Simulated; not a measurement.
Mo: geometry relaxation (part 1 of 3)

- system: Mo (slab, 20 atoms in the cell)
- method: DFT PBE+D3(BJ), scalar-relativistic, plane waves, PAW, no spin polarisation

The structure derives from an entry of the Crystallography Open Database. The input holds or restrains some coordinates. It belongs to a series of runs on one base structure; here: clean slab, lower planes held.

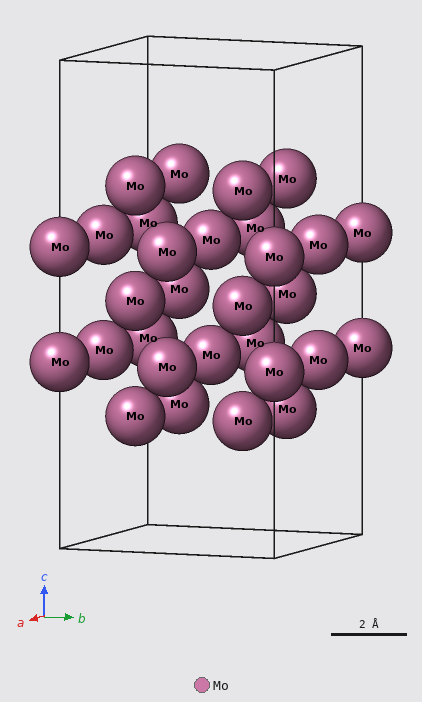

*The starting structure (spheres-only view of the cell of the calculation, with the vacuum cut short, seen slightly off an axis). An atom can appear more than once, as a periodic image.*

**Input file**
```yaml
crystal:
  lattice:
    - [6.2604336858, 0.0, 0.0]
    - [0.0, 6.2604336858, 0.0]
    - [0.0, 0.0, 22.2604336858]
  atoms:
    - { symbol: Mo, position: [0.25, 0.75, 0.3593820369] }
    - { symbol: Mo, position: [0.25, 0.25, 0.3593820369] }
    - { symbol: Mo, position: [0.75, 0.75, 0.3593820369] }
    - { symbol: Mo, position: [0.75, 0.25, 0.3593820369] }
    - { symbol: Mo, position: [0.5, 0.5, 0.4296910184] }
    - { symbol: Mo, position: [0.5, 0.0, 0.4296910184] }
    - { symbol: Mo, position: [0.0, 0.5, 0.4296910184] }
    - { symbol: Mo, position: [0.0, 0.0, 0.4296910184] }
    - { symbol: Mo, position: [0.75, 0.25, 0.5] }
    - { symbol: Mo, position: [0.75, 0.75, 0.5] }
    - { symbol: Mo, position: [0.25, 0.25, 0.5] }
    - { symbol: Mo, position: [0.25, 0.75, 0.5] }
    - { symbol: Mo, position: [0.0, 0.0, 0.5703089816] }
    - { symbol: Mo, position: [0.0, 0.5, 0.5703089816] }
    - { symbol: Mo, position: [0.5, 0.0, 0.5703089816] }
    - { symbol: Mo, position: [0.5, 0.5, 0.5703089816] }
    - { symbol: Mo, position: [0.25, 0.75, 0.6406179631] }
    - { symbol: Mo, position: [0.25, 0.25, 0.6406179631] }
    - { symbol: Mo, position: [0.75, 0.75, 0.6406179631] }
    - { symbol: Mo, position: [0.75, 0.25, 0.6406179631] }
basis:
  ecutwfc: 420
kpoints:
  mp_grid: { grid: [3, 3, 1] }
hamiltonian:
  xc: pbe
  dispersion: d3bj
scf:
  occupations: { method: gaussian, width: 0.1 }
output:
  forces: true
  eigenvalues: true
  write_density: true
  write_potential: true
  elf: true
  volumetric_format: npy
relax:
  adjacent_minimum: "off"
  f_tol: 0.03
  max_steps: 70
  constraints: [{ sites: [0, 1, 2, 3, 4, 5, 6, 7] }]
efield:
  axis: 3
  dipole_correction: true
  ramp_width: 0.04
```

Run on 4 threads of Intel Xeon (Granite Rapids), 192 GiB of memory available, shared host.

Run as:
```bash
dft run input.yaml --threads 4 --pin off --max-ram 10240MiB --backend cpu --events-out ev --progress --plain --runs-dir out
```

**Output**
```
Engine: dft, x86_64-unknown-linux-gnu
Pseudopotentials: kind: paw
Pseudopotential: Mo, paw, valence charge 14, recommended cutoff 420 eV (normal), Mo.paw
Functional definition: PBE
  parameter kappa = 0.804
  parameter beta = 0.06672455060314922
  exchange = pbe_x(kappa = kappa, mu = beta*pi^2/3)
  correlation = pbe_c(beta = beta)
Crystal: 20 atoms, lattice volume = 872.454 Å³
Basis set: ecut = 420 eV, 17063 PW (Γ), exchange–correlation on 90×90×300 points (8 copies of the dense FFT grid, shifted against one another)
Bands: 168, of which v1, the nominal top of the filled ones, is band 140 counted from 1 (139 counted from 0)
Symmetry: 32 space group operations
k-points: 3 of 9
Non-local potential: Mo, projectors of the file, l = 0: 3, l = 1: 2, l = 2: 2, l = 3: 1
PAW form: soft (Blöchl's): semilocal exchange-correlation on the pseudo side does not see the compensation charge
PAW one-centre angular grid: Mo, 590 points (default); XC on 64 Gauss nodes
Initial density: superposition of atomic densities (neutral atoms: chi_scale 0, normalization atom), corrected by the library's trained network
Initial wavefunctions: pseudopotential atomic-orbital guess
Functional: x = pbe(κ = 0.804, μ = 0.2195149727645171), c = pbe(β = 0.06672455060314922)
SCF iter   1: F=—  HF=-99113.353086 eV  |F-HF|=—  |Δ(HF+E_count)|=         —  Δρ=8.33e-3  dr2=2.08e0  ethr=1.77e-3  p=0.000 e·Å  D=1.28e-13 V/Å  ΔV_dip=-0.00 eV  dr2_dipole=1.05e-9  V_vac-E_F(+/−)=3.96/3.96 eV  ⟨swp⟩=11.0  Hψ=2551  notcnv=0
efield: sawtooth ramp at fractional position 0.9800 (placed from the atoms, in the widest stretch of the axis that holds none; the zero of the levels goes with the place), width 0.0400; the density the first Hamiltonian is built on has a dipole p = 0.000 e·Å; the dipole correction subtracts the counter field D = 1.28e-13 V/Å, which shifts the + side's vacuum level by -0.00 eV against the − side's; the planar-averaged density in the ramp window peaks in size at 1.3e-5 e/Å³
preconditioner: auto → LDOS  [metal: Δε(μ)=0.037 eV  Ē_g=3.539 eV  σ=0.100 eV  W_gap=0.20  n_scr=162 (ndim 8)  ℏωp=13.8 eV  f_vac=0.554  D(μ)=34.97/eV (n_scr^D=294)  β→1.0]
SCF iter   2: F=—  HF=-99113.220408 eV  |F-HF|=—  |Δ(HF+E_count)|=   1.33e-1  Δρ=3.59e-3  dr2=3.06e-1  ethr=7.44e-4  p=0.000 e·Å  D=5.26e-7 V/Å  ΔV_dip=-0.00 eV  dr2_dipole=2.36e-10  V_vac-E_F(+/−)=3.92/3.92 eV  ⟨swp⟩=2.0  Hψ=682  notcnv=0  defer=44
SCF iter   3: F=—  HF=-99113.213215 eV  |F-HF|=—  |Δ(HF+E_count)|=   7.19e-3  Δρ=2.17e-3  dr2=8.13e-2  ethr=1.09e-4  p=-0.000 e·Å  D=-2.67e-7 V/Å  ΔV_dip=0.00 eV  dr2_dipole=2.83e-10  V_vac-E_F(+/−)=3.95/3.95 eV  ⟨swp⟩=2.0  Hψ=651  notcnv=0  defer=44
SCF iter   4: F=—  HF=-99113.203923 eV  |F-HF|=—  |Δ(HF+E_count)|=   9.29e-3  Δρ=4.22e-4  dr2=5.55e-3  ethr=2.90e-5  p=-0.000 e·Å  D=-1.06e-8 V/Å  ΔV_dip=0.00 eV  dr2_dipole=1.27e-10  V_vac-E_F(+/−)=3.96/3.96 eV  ⟨swp⟩=2.3  Hψ=644  notcnv=0  defer=44
SCF iter   5: F=—  HF=-99113.203258 eV  |F-HF|=—  |Δ(HF+E_count)|=   6.65e-4  Δρ=1.03e-4  dr2=1.77e-4  ethr=1.98e-6  p=0.000 e·Å  D=2.16e-8 V/Å  ΔV_dip=-0.00 eV  dr2_dipole=5.32e-11  V_vac-E_F(+/−)=3.97/3.97 eV  ⟨swp⟩=2.3  Hψ=686  notcnv=0  defer=19
SCF iter   6: F=-99113.203270 eV  HF=-99113.203273 eV  |F-HF|=2.22e-6  |Δ(HF+E_count)|=   1.45e-5  Δρ=2.63e-5  dr2=1.77e-5  ethr=8.04e-9  p=0.000 e·Å  D=7.83e-8 V/Å  ΔV_dip=-0.00 eV  dr2_dipole=2.17e-11  V_vac-E_F(+/−)=3.97/3.97 eV  ⟨swp⟩=23.0  Hψ=5556  notcnv=0
SCF 1 converged in 6 iterations: F = -99113.203270 eV  dr2 = 1.77e-5
  greatest PAW one-centre occupation: 0.998 electrons in one spin orbital (limit 2), on the Mo atom at site 19 (counted from 0), in its partial waves of l = 0
relax step   1: F+E_penalty+E_count = -99113.20327043 eV  Δ(F+E_penalty+E_count) = +0.000e0 eV  max|allowed force component| = 1.156e0 eV/Å  Δτ_max = 0.0000 Å  (6 SCF iters, dr2 threshold 2.25e-5 eV, accepted)
Initial density: handed on by an earlier stage of this run
Initial wavefunctions: those handed on with the density
iter 1 solved again at ethr=2.77e-3 eV; its pass at ethr=3.10e-3 eV (dr2=7.74e0 eV) is discarded
SCF iter   1: F=—  HF=-99113.651184 eV  |F-HF|=—  |Δ(HF+E_count)|=         —  Δρ=1.23e-2  dr2=8.15e0  ethr=2.77e-3  p=0.000 e·Å  D=4.44e-7 V/Å  ΔV_dip=-0.00 eV  dr2_dipole=2.62e0  V_vac-E_F(+/−)=4.07/4.07 eV  ⟨swp⟩=1.0  Hψ=1726  notcnv=0  defer=16
efield: sawtooth ramp at fractional position 0.9800 (handed on by an earlier solve), width 0.0400; the density the first Hamiltonian is built on has a dipole p = 0.000 e·Å; the dipole correction subtracts the counter field D = 4.44e-7 V/Å, which shifts the + side's vacuum level by -0.00 eV against the − side's; the planar-averaged density in the ramp window peaks in size at 1.7e-6 e/Å³
preconditioner: auto → LDOS  [metal: Δε(μ)=0.032 eV  Ē_g=3.701 eV  σ=0.100 eV  W_gap=0.18  n_scr=162 (ndim 8)  ℏωp=13.8 eV  f_vac=0.559  D(μ)=31.55/eV (n_scr^D=262)  β→1.0]
SCF iter   2: F=—  HF=-99113.602441 eV  |F-HF|=—  |Δ(HF+E_count)|=   4.87e-2  Δρ=8.66e-3  dr2=1.58e0  ethr=2.77e-3  p=0.005 e·Å  D=9.39e-4 V/Å  ΔV_dip=-0.02 eV  dr2_dipole=1.27e-6  V_vac-E_F(+/−)=3.99/4.01 eV  ⟨swp⟩=2.3  Hψ=658  notcnv=0  defer=16
SCF iter   3: F=—  HF=-99113.476429 eV  |F-HF|=—  |Δ(HF+E_count)|=   1.26e-1  Δρ=4.79e-3  dr2=5.31e-1  ethr=5.65e-4  p=0.003 e·Å  D=5.55e-4 V/Å  ΔV_dip=-0.01 eV  dr2_dipole=1.25e-2  V_vac-E_F(+/−)=3.99/4.00 eV  ⟨swp⟩=2.7  Hψ=853  notcnv=0  defer=41
SCF iter   4: F=—  HF=-99113.425243 eV  |F-HF|=—  |Δ(HF+E_count)|=   5.12e-2  Δρ=8.21e-4  dr2=1.98e-2  ethr=1.90e-4  p=0.004 e·Å  D=8.20e-4 V/Å  ΔV_dip=-0.02 eV  dr2_dipole=2.09e-3  V_vac-E_F(+/−)=3.99/4.00 eV  ⟨swp⟩=2.0  Hψ=630  notcnv=0  defer=43
SCF iter   5: F=—  HF=-99113.422205 eV  |F-HF|=—  |Δ(HF+E_count)|=   3.04e-3  Δρ=3.38e-4  dr2=4.55e-3  ethr=7.05e-6  p=0.007 e·Å  D=1.55e-3 V/Å  ΔV_dip=-0.03 eV  dr2_dipole=3.10e-4  V_vac-E_F(+/−)=3.97/4.00 eV  ⟨swp⟩=2.0  Hψ=670  notcnv=0  defer=46
SCF iter   6: F=—  HF=-99113.422087 eV  |F-HF|=—  |Δ(HF+E_count)|=   1.18e-4  Δρ=1.74e-4  dr2=5.57e-4  ethr=1.62e-6  p=0.009 e·Å  D=1.92e-3 V/Å  ΔV_dip=-0.04 eV  dr2_dipole=2.02e-6  V_vac-E_F(+/−)=3.96/4.00 eV  ⟨swp⟩=2.0  Hψ=714  notcnv=0  defer=46
SCF iter   7: F=-99113.422053 eV  HF=-99113.422057 eV  |F-HF|=3.53e-6  |Δ(HF+E_count)|=   3.05e-5  Δρ=3.64e-5  dr2=2.09e-5  ethr=2.98e-8  p=0.010 e·Å  D=2.13e-3 V/Å  ΔV_dip=-0.05 eV  dr2_dipole=3.19e-7  V_vac-E_F(+/−)=3.96/4.00 eV  ⟨swp⟩=23.7  Hψ=5820  notcnv=0
SCF 2 converged in 7 iterations: F = -99113.422053 eV  dr2 = 2.09e-5
  greatest PAW one-centre occupation: 0.999 electrons in one spin orbital (limit 2), on the Mo atom at site 19 (counted from 0), in its partial waves of l = 0
relax step   2: F+E_penalty+E_count = -99113.42205344 eV  Δ(F+E_penalty+E_count) = -2.188e-1 eV  max|allowed force component| = 1.193e0 eV/Å  Δτ_max = 0.1991 Å  (7 SCF iters, dr2 threshold 8.36e-5 eV, accepted)
iter 1 solved again at ethr=1.07e-3 eV; its pass at ethr=3.10e-3 eV (dr2=3.00e0 eV) is discarded
SCF iter   1: F=—  HF=-99113.775818 eV  |F-HF|=—  |Δ(HF+E_count)|=         —  Δρ=5.86e-3  dr2=2.87e0  ethr=1.07e-3  p=0.010 e·Å  D=2.13e-3 V/Å  ΔV_dip=-0.05 eV  dr2_dipole=1.13e0  V_vac-E_F(+/−)=3.89/3.94 eV  ⟨swp⟩=1.3  Hψ=1494  notcnv=0  defer=50
efield: sawtooth ramp at fractional position 0.9800 (handed on by an earlier solve), width 0.0400; the density the first Hamiltonian is built on has a dipole p = 0.010 e·Å; the dipole correction subtracts the counter field D = 2.13e-3 V/Å, which shifts the + side's vacuum level by -0.05 eV against the − side's; the planar-averaged density in the ramp window peaks in size at 2.2e-6 e/Å³
preconditioner: auto → LDOS  [metal: Δε(μ)=0.101 eV  Ē_g=3.650 eV  σ=0.100 eV  W_gap=0.43  n_scr=162 (ndim 8)  ℏωp=13.8 eV  f_vac=0.558  D(μ)=23.72/eV (n_scr^D=154)  β→1.0]
SCF iter   2: F=—  HF=-99113.753983 eV  |F-HF|=—  |Δ(HF+E_count)|=   2.18e-2  Δρ=4.21e-3  dr2=4.31e-1  ethr=1.02e-3  p=0.026 e·Å  D=5.40e-3 V/Å  ΔV_dip=-0.12 eV  dr2_dipole=1.98e-3  V_vac-E_F(+/−)=3.91/4.03 eV  ⟨swp⟩=3.3  Hψ=643  notcnv=0  defer=50
SCF iter   3: F=—  HF=-99113.727971 eV  |F-HF|=—  |Δ(HF+E_count)|=   2.60e-2  Δρ=2.72e-3  dr2=2.24e-1  ethr=1.54e-4  p=0.025 e·Å  D=5.16e-3 V/Å  ΔV_dip=-0.11 eV  dr2_dipole=6.88e-3  V_vac-E_F(+/−)=3.90/4.02 eV  ⟨swp⟩=2.7  Hψ=803  notcnv=0  defer=50
SCF iter   4: F=—  HF=-99113.710883 eV  |F-HF|=—  |Δ(HF+E_count)|=   1.71e-2  Δρ=6.99e-4  dr2=1.44e-2  ethr=8.01e-5  p=0.025 e·Å  D=5.26e-3 V/Å  ΔV_dip=-0.12 eV  dr2_dipole=1.07e-3  V_vac-E_F(+/−)=3.91/4.03 eV  ⟨swp⟩=2.0  Hψ=598  notcnv=0  defer=50
SCF iter   5: F=—  HF=-99113.708577 eV  |F-HF|=—  |Δ(HF+E_count)|=   2.31e-3  Δρ=2.38e-4  dr2=1.98e-3  ethr=5.16e-6  p=0.025 e·Å  D=5.19e-3 V/Å  ΔV_dip=-0.12 eV  dr2_dipole=8.18e-5  V_vac-E_F(+/−)=3.91/4.03 eV  ⟨swp⟩=2.0  Hψ=693  notcnv=0  defer=50
SCF iter   6: F=—  HF=-99113.708458 eV  |F-HF|=—  |Δ(HF+E_count)|=   1.18e-4  Δρ=7.09e-5  dr2=1.17e-4  ethr=7.07e-7  p=0.025 e·Å  D=5.08e-3 V/Å  ΔV_dip=-0.11 eV  dr2_dipole=7.13e-7  V_vac-E_F(+/−)=3.92/4.03 eV  ⟨swp⟩=2.0  Hψ=597  notcnv=0  defer=50
SCF iter   7: F=-99113.708456 eV  HF=-99113.708459 eV  |F-HF|=2.63e-6  |Δ(HF+E_count)|=   4.40e-7  Δρ=1.75e-5  dr2=6.78e-6  ethr=3.18e-8  p=0.024 e·Å  D=4.93e-3 V/Å  ΔV_dip=-0.11 eV  dr2_dipole=1.53e-7  V_vac-E_F(+/−)=3.92/4.03 eV  ⟨swp⟩=22.0  Hψ=5776  notcnv=0
SCF 3 converged in 7 iterations: F = -99113.708456 eV  dr2 = 6.78e-6
relax step   3: F+E_penalty+E_count = -99113.70845622 eV  Δ(F+E_penalty+E_count) = -2.864e-1 eV  max|allowed force component| = 1.361e-1 eV/Å  Δτ_max = 0.0584 Å  (7 SCF iters, dr2 threshold 8.89e-5 eV, accepted)
SCF iter   1: F=—  HF=-99113.717375 eV  |F-HF|=—  |Δ(HF+E_count)|=         —  Δρ=2.05e-3  dr2=3.14e-1  ethr=6.11e-4  p=0.024 e·Å  D=4.93e-3 V/Å  ΔV_dip=-0.11 eV  dr2_dipole=1.12e-1  V_vac-E_F(+/−)=3.94/4.05 eV  ⟨swp⟩=2.0  Hψ=670  notcnv=0  defer=26
efield: sawtooth ramp at fractional position 0.9800 (handed on by an earlier solve), width 0.0400; the density the first Hamiltonian is built on has a dipole p = 0.024 e·Å; the dipole correction subtracts the counter field D = 4.93e-3 V/Å, which shifts the + side's vacuum level by -0.11 eV against the − side's; the planar-averaged density in the ramp window peaks in size at 6.8e-7 e/Å³
preconditioner: auto → LDOS  [metal: Δε(μ)=0.054 eV  Ē_g=3.641 eV  σ=0.100 eV  W_gap=0.29  n_scr=162 (ndim 8)  ℏωp=13.8 eV  f_vac=0.557  D(μ)=25.13/eV (n_scr^D=180)  β→1.0]
SCF iter   2: F=—  HF=-99113.711659 eV  |F-HF|=—  |Δ(HF+E_count)|=   5.72e-3  Δρ=6.60e-4  dr2=1.75e-2  ethr=1.12e-4  p=0.021 e·Å  D=4.34e-3 V/Å  ΔV_dip=-0.10 eV  dr2_dipole=4.03e-3  V_vac-E_F(+/−)=3.94/4.04 eV  ⟨swp⟩=1.0  Hψ=582  notcnv=0  defer=28
SCF iter   3: F=—  HF=-99113.712522 eV  |F-HF|=—  |Δ(HF+E_count)|=   8.64e-4  Δρ=8.71e-4  dr2=1.77e-2  ethr=6.25e-6  p=0.021 e·Å  D=4.44e-3 V/Å  ΔV_dip=-0.10 eV  dr2_dipole=1.15e-5  V_vac-E_F(+/−)=3.94/4.03 eV  ⟨swp⟩=3.0  Hψ=838  notcnv=0  defer=28
SCF iter   4: F=—  HF=-99113.710889 eV  |F-HF|=—  |Δ(HF+E_count)|=   1.63e-3  Δρ=1.22e-4  dr2=3.54e-4  ethr=6.25e-6  p=0.022 e·Å  D=4.48e-3 V/Å  ΔV_dip=-0.10 eV  dr2_dipole=7.49e-8  V_vac-E_F(+/−)=3.93/4.03 eV  ⟨swp⟩=2.0  Hψ=627  notcnv=0  defer=28
SCF iter   5: F=—  HF=-99113.710429 eV  |F-HF|=—  |Δ(HF+E_count)|=   4.60e-4  Δρ=2.97e-5  dr2=1.86e-5  ethr=1.27e-7  p=0.022 e·Å  D=4.60e-3 V/Å  ΔV_dip=-0.10 eV  dr2_dipole=1.17e-7  V_vac-E_F(+/−)=3.93/4.03 eV  ⟨swp⟩=3.0  Hψ=745  notcnv=0  defer=28
SCF iter   6: F=—  HF=-99113.710432 eV  |F-HF|=—  |Δ(HF+E_count)|=   3.54e-6  Δρ=1.17e-5  dr2=4.32e-6  ethr=6.63e-9  p=0.023 e·Å  D=4.73e-3 V/Å  ΔV_dip=-0.11 eV  dr2_dipole=9.93e-9  V_vac-E_F(+/−)=3.93/4.03 eV  ⟨swp⟩=2.3  Hψ=825  notcnv=0  defer=28
SCF iter   7: F=—  HF=-99113.710433 eV  |F-HF|=—  |Δ(HF+E_count)|=   3.58e-7  Δρ=9.86e-6  dr2=2.31e-6  ethr=4.13e-10  p=0.023 e·Å  D=4.82e-3 V/Å  ΔV_dip=-0.11 eV  dr2_dipole=2.14e-7  V_vac-E_F(+/−)=3.93/4.03 eV  ⟨swp⟩=20.0  Hψ=4734  notcnv=0
SCF iter   8: F=-99113.710433 eV  HF=-99113.710433 eV  |F-HF|=2.63e-8  |Δ(HF+E_count)|=   1.33e-7  Δρ=2.95e-6  dr2=2.13e-7  ethr=4.13e-10  p=0.024 e·Å  D=4.88e-3 V/Å  ΔV_dip=-0.11 eV  dr2_dipole=2.58e-10  V_vac-E_F(+/−)=3.93/4.03 eV  ⟨swp⟩=9.3  Hψ=3929  notcnv=0
SCF 4 converged in 8 iterations: F = -99113.710433 eV  dr2 = 2.13e-7
relax step   4: F+E_penalty+E_count = -99113.71043267 eV  Δ(F+E_penalty+E_count) = -1.976e-3 eV  max|allowed force component| = 3.193e-2 eV/Å  Δτ_max = 0.0186 Å  (8 SCF iters, dr2 threshold 1.16e-6 eV, accepted)
```
